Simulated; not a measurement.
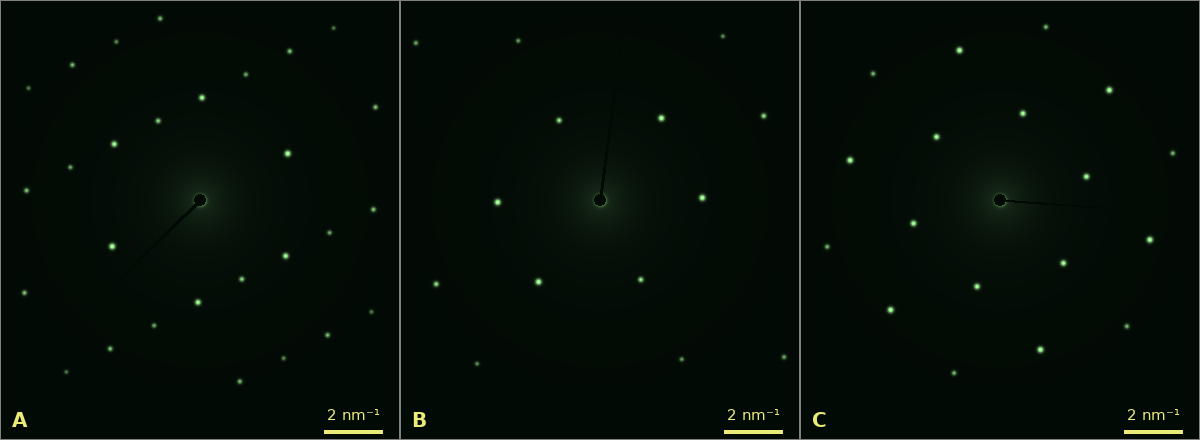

The patterns are kinematic simulations for 120 kV electrons (no multiple scattering; isotropic B = 0.5 Å²).

All three come from Y, space group P6_3/mmc (No. 194), a = 3.686 Å, c = 5.757 Å (hexagonal axes). Structure: the end point of a relaxation with DFT, revPBE, plane waves (420 eV) with PAW, scalar-relativistic.

```csv
atom,site,symmetry,x,y,z
Y,2c,-6m2,0.3333,0.6667,0.2500
```

Assign the zone axes [001], [100], [101] to A, B and C.

A is [100]: rectangular net of 0 0 1 (itself extinct) at d = 5.76 Å and 0 1 0 at d = 3.19 Å, at 90.0°. B is [101]: centred rectangular net of 0 1 0 at d = 3.19 Å and 1 0 -1 at d = 2.79 Å, at 64.1°. C is [001]: hexagonal net of 1 -1 0 at d = 3.19 Å and 1 0 0 at d = 3.19 Å, at 60.0°.

Time and hardware: the revPBE relaxation behind this (2 atoms in its input) needed 15 s of wall time on one thread (processor not recorded). The program was a development build.
